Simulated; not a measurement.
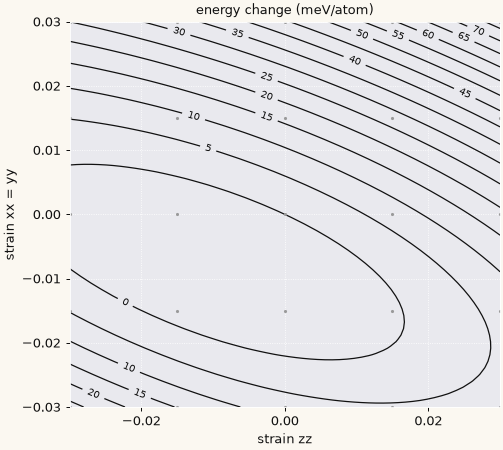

The plot gives the computed map of the energy change over strain zz and strain xx = yy.

How it was computed, with an electronic-structure code: biaxial strain in the xy plane and strain along z of a crystal, fractional coordinates fixed, by plane-wave density functional theory with PAW datasets, free energies less that of the undisturbed cell, pressure positive in compression. Level: LDA, no spin polarisation.

**For which of these solids was it computed?**
A. AlGaN₂, P-4m2 (No. 115), 10.9 Å³/atom
B. Al₂O₃, P-6m2 (No. 187), 13.5 Å³/atom
C. Si, P6/mmm (No. 191), 14.7 Å³/atom

A, AlGaN₂: energy change from −3.32 meV/atom to 77.82 meV/atom. The others give: Al₂O₃, energy change from −15 meV/atom to 94 meV/atom; Si, energy change from 0.00 meV/atom to 44.23 meV/atom.

For Al₂O₃, limits of the calculation: reference crystal is not relaxed.

For AlGaN₂, limits of the calculation: reference crystal is not relaxed.

For Si, limits of the calculation: reference crystal is not relaxed.

Time and hardware: 75 of the runs behind this (LDA single point) took 4.7 to 19 s of wall time each (median 9.8 s), on one thread of AMD EPYC (Zen 3) or Intel Xeon at 2.5 GHz (Skylake/Cascade Lake). The hosts were shared, so the times are rough. The program was a development build.
